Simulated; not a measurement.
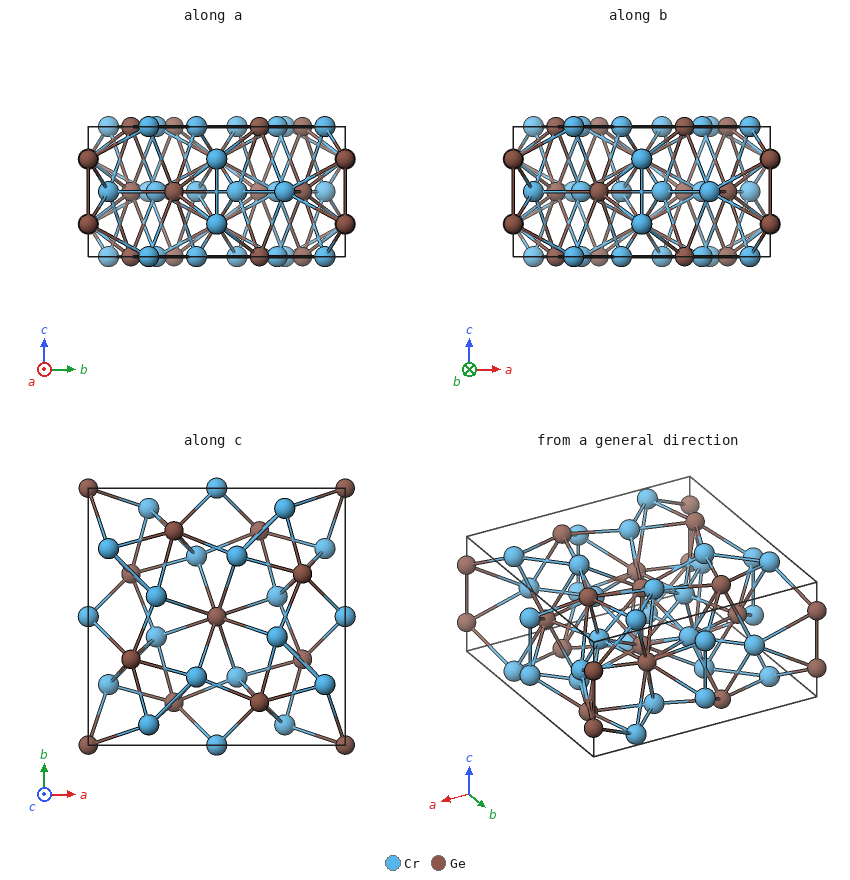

The crystal in a ball-and-stick representation, seen along the a axis, along the b axis, along the c axis and from a general direction. The box is the conventional unit cell; atoms on or close to its faces, edges and corners are drawn wherever they repeat.

Cell constants: a = 9.307 Å, b = 9.307 Å, c = 4.710 Å, α = 90.00°, β = 90.00°, γ = 90.00°.

The composition is Cr5Ge3.

> Which of the Bravais lattices applies?

Body-centred tetragonal.

> Describe the connectivity.

The bonds build a three-dimensional framework.

Provenance: a structure listed in the Materials Project. The picture shows the end point of a geometry optimisation with DFT PBE, scalar-relativistic, plane waves, PAW.

Timing: the PBE cell relaxation behind this (16 atoms in its input) took 4.9 min on 4 threads of Intel Xeon Platinum 8259CL (Skylake/Cascade Lake), with a peak memory of 2.4 GiB. The host was shared with other jobs. The program was a development build.
